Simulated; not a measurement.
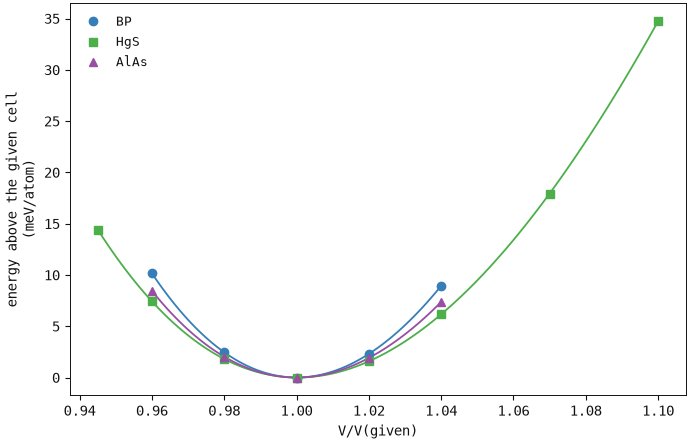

The figure shows the energy above the given cell against V/V(given), with one curve for each compound, for AlAs, BP and HgS (all in space group F-43m (No. 216)).

Computed with an electronic-structure code: plane-wave density functional theory, PAW datasets, Gaussian smearing 0.05 eV: equation of state, the given cell scaled in volume with shape and atoms relaxed at each volume (as far as symmetry leaves them free); third-order Birch-Murnaghan fit. Level: PBE, no spin polarisation.

- PAW set: soft_2
- wave cutoff: 420 eV
- symmetry use: detected

Settings that differ: BP: k mesh 12×12×12; HgS: k mesh 10×10×10; AlAs: k mesh 10×10×10; V(given) differs: BP 11.76 Å³/atom, HgS 26.88 Å³/atom, AlAs 23.50 Å³/atom.

> Order the curves by fitted bulk modulus, smallest first.

HgS 50, AlAs 67, BP 162 GPa.

Run times: 18 of the runs behind this (PBE single point; inputs of 2 atoms) took 0.57 to 15 s of wall time each (median 1 s), on 2 to 4 threads of Arm Neoverse V2. The hosts were shared, so the times are rough. The program was a development build.
